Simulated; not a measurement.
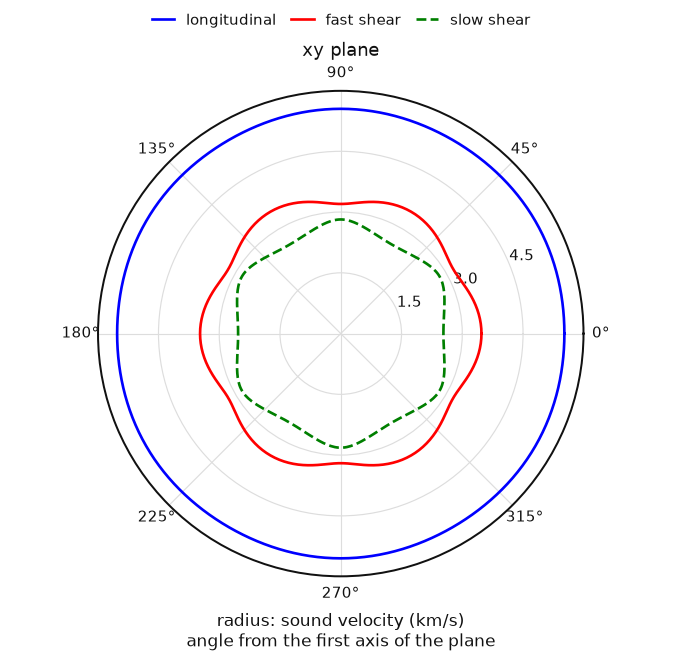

**Figure.** Sound velocities against the direction of travel in the xy plane, from the elastic constants and the density for AlGaAs₂, space group R3m (No. 160).

Along x the longitudinal wave runs at 5.52 km/s and the transverse ones at 3.47 and 2.53 km/s; along y the longitudinal wave runs at 5.55 km/s and the transverse ones at 3.20 and 2.82 km/s; along z the longitudinal wave runs at 5.68 km/s and the transverse ones at 2.87 and 2.87 km/s; along x + y they run at 5.53, 3.36 and 2.65 km/s (density 4.62 g/cm³). Over all directions E runs from 79 to 134 GPa, a ratio of 1.71. E is 114 GPa along x, 114 GPa along y and 134 GPa along z, and 83 GPa along the body diagonal x + y + z. The Hill averages are K = 75 GPa and G = 43 GPa, Poisson's ratio 0.26; K/G = 1.73.

Calculation: elastic stress-strain coefficients at zero temperature from small strains of the given cell, Voigt order xx yy zz yz xz xy, Cartesian axes of the cell vectors; plane waves with PAW datasets, Γ-centred k mesh. Level: LDA, no spin polarisation.

- wave cutoff: 420 eV
- k mesh: 12×12×12
- occupations: fixed
- ions: relaxed
- strain amplitude: 0.002

Starting cell:
```xyz
4
Lattice="1.9862 1.1467 6.4853 -1.9862 1.1467 6.4853 0.0000 -2.2934 6.4853" Properties=species:S:1:pos:R:3 pbc="T T T"
Al    0.0000    0.0000   19.4508
Ga    0.0000    0.0000    9.7312
As    0.0000    0.0000    2.4337
As    0.0000    0.0000   12.1602
```

Input of the run:
```
crystal:
  lattice:
    - [1.9861570438, 1.1467083038, 6.4853259426]
    - [-1.9861570438, 1.1467083038, 6.4853259426]
    - [0.0, -2.2934166077, 6.4853259426]
  atoms:
    - { symbol: Al, position: [0.999735193, 0.999735193, 0.999735193] }
    - { symbol: Ga, position: [0.5001659132, 0.5001659132, 0.5001659132] }
    - { symbol: As, position: [0.1250866803, 0.1250866803, 0.1250866803] }
    - { symbol: As, position: [0.6250132135, 0.6250132135, 0.6250132135] }
basis:
  ecutwfc: 420
kpoints:
  mp_grid: { grid: [12, 12, 12] }
hamiltonian:
  xc: lda
scf:
  occupations: { method: fixed }
output:
  forces: true
  stress: true
  eigenvalues: true
  polarization: {}
elastic:
  mode: relaxed_ion
  stencil: two_point
```

Command:
```bash
dft run input.yaml --threads 2 --pin off --max-ram 6144MiB --backend cpu --events-out ev --progress --plain --runs-dir out
```
